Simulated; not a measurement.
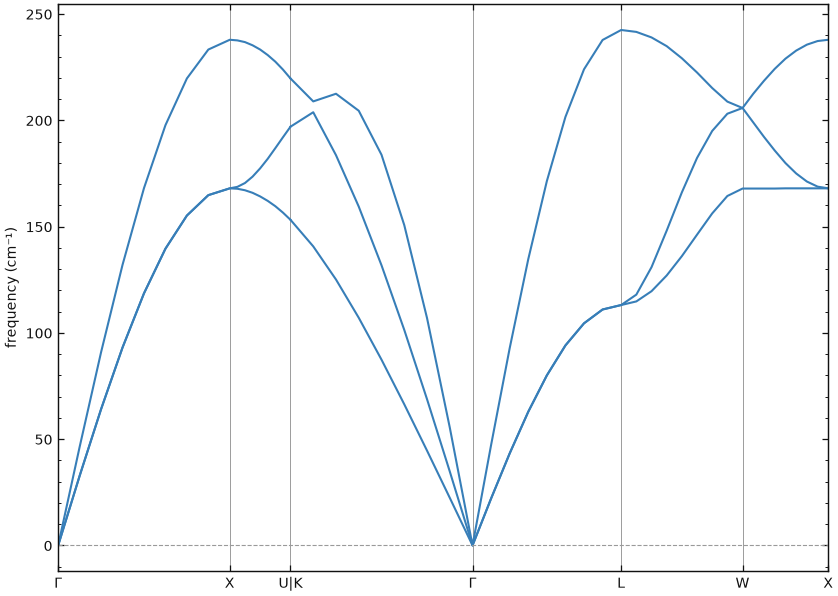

Plotted: phonon dispersion along Γ–X–U|K–Γ–L–W–X for Cu, space group Fm-3m (No. 225). Imaginary frequencies are drawn as negative.

Starting cell:
```
CELL_PARAMETERS angstrom
0.00000 1.81517 1.81517
1.81517 0.00000 1.81517
1.81517 1.81517 0.00000
ATOMIC_POSITIONS crystal
Cu 0.00000 0.00000 0.00000
```

Calculation: harmonic phonon frequencies at points of high symmetry, interpolated from the force constants of a q mesh with the long-range term in polar insulators, imaginary frequencies are negative; plane waves with PAW datasets, Γ-centred k mesh. Level: PBE, no spin polarisation.

wave cutoff 420 eV; k mesh 20×20×20; occupations Fermi–Dirac; smearing width 0.15 eV; pressure 0 GPa; phonon method linear response; q mesh 2×2×2.

This calculation gives: highest frequency on the path 242.5 cm⁻¹ and lowest frequency at U 153.2 cm⁻¹.

Now the cell is expanded by 2.0 % in volume, to 12.20 Å³/atom. What happens?

The highest frequency on the path falls from 242.5 to 231.1 cm⁻¹ (−4.7 %) and the lowest frequency at U falls from 153.2 to 147.5 cm⁻¹ (−3.7 %). The shift of the highest frequency on the path amounts to a Grüneisen parameter of 2.43.

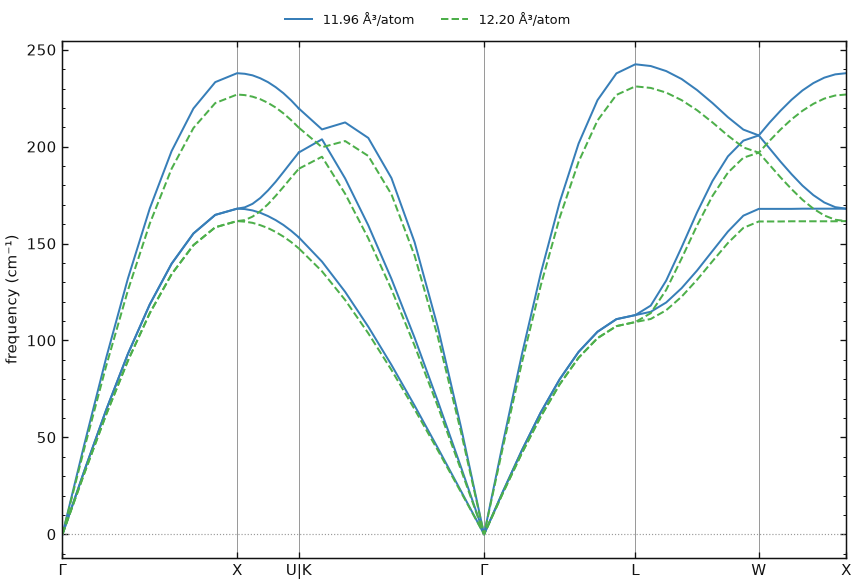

The two results together.

For both, limits of the calculation: metal sensitive to the k mesh.

Run times: of two timed runs behind this (PBE phonon), the shorter took 61 s of wall time and the longer 64 s, on one thread of AMD EPYC 7R13 (Zen 3). Launch command: `dft run input.yaml --threads 1 --pin off --max-ram 3072MiB --backend cpu --events-out ev --progress --plain --runs-dir out`. The hosts were shared, so the times are rough. The program was a development build.
